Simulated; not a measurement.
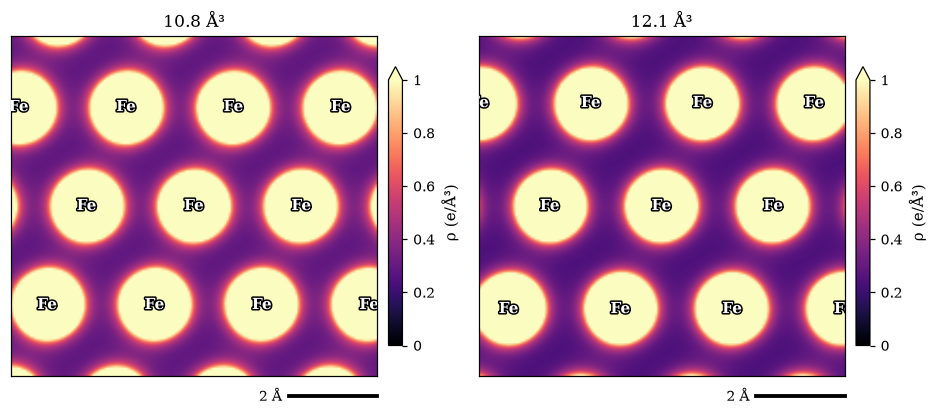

Fe. The valence electron density of cells scaled evenly to different volumes (given per atom above each panel), on the (111) plane of each (indices in the axes of the cell below), at one length scale and on one colour scale.

A structure from a database of computed crystals, not necessarily the ambient phase; spin-polarised.

Method: Kohn-Sham DFT of a periodic cell, r2SCAN, built-in PAW.

The largest cell:

```yaml
crystal:
  lattice:
    - [0.00000, 1.97982, 2.00365]
    - [1.52783, 0.00000, 2.00365]
    - [1.52783, 1.97982, 0.00000]
  atoms:
    - { symbol: Fe, position: [0.00000, 0.00000, 0.00000] }
```

| volume (Å³/atom) | Fe–Fe contact in the plane (Å) | ρ at its midpoint (e/Å³) | pressure (GPa) | largest moment (μB) | 
| --- | --- | --- | --- | --- |
| 10.75 | 2.403 | 0.380 | 21.3 | 2.70 | 
| 11.44 | 2.453 | ? | ? | ? | 
| 12.12 | 2.501 | 0.323 | −4.7 | 2.83 | 

Question: What values belong in the row with question marks?

Answer: Over the known rows ln ρ falls by 1.66 per Å of Fe–Fe distance (the line through the two), which gives 0.350 e/Å³ at 2.453 Å; the calculation gives 0.349 e/Å³. For the pressure, a straight line in volume between the neighbouring rows gives 8.2 GPa; the calculation gives 6.5, lower because pressure rises ever faster on compression. For the largest moment, a straight line in volume between the neighbouring rows gives 2.77 μB; the calculation gives 2.78.

Time and hardware: 3 timed runs behind this (r2SCAN single point) took 13 to 14 s of wall time each, on 2 threads of Arm Neoverse V2. Launch command: `dft run input.yaml --threads 2 --pin off --max-ram 5632MiB --backend cpu --events-out ev --progress --plain --runs-dir out`. The hosts were shared, so the times are rough. The program was a development build.
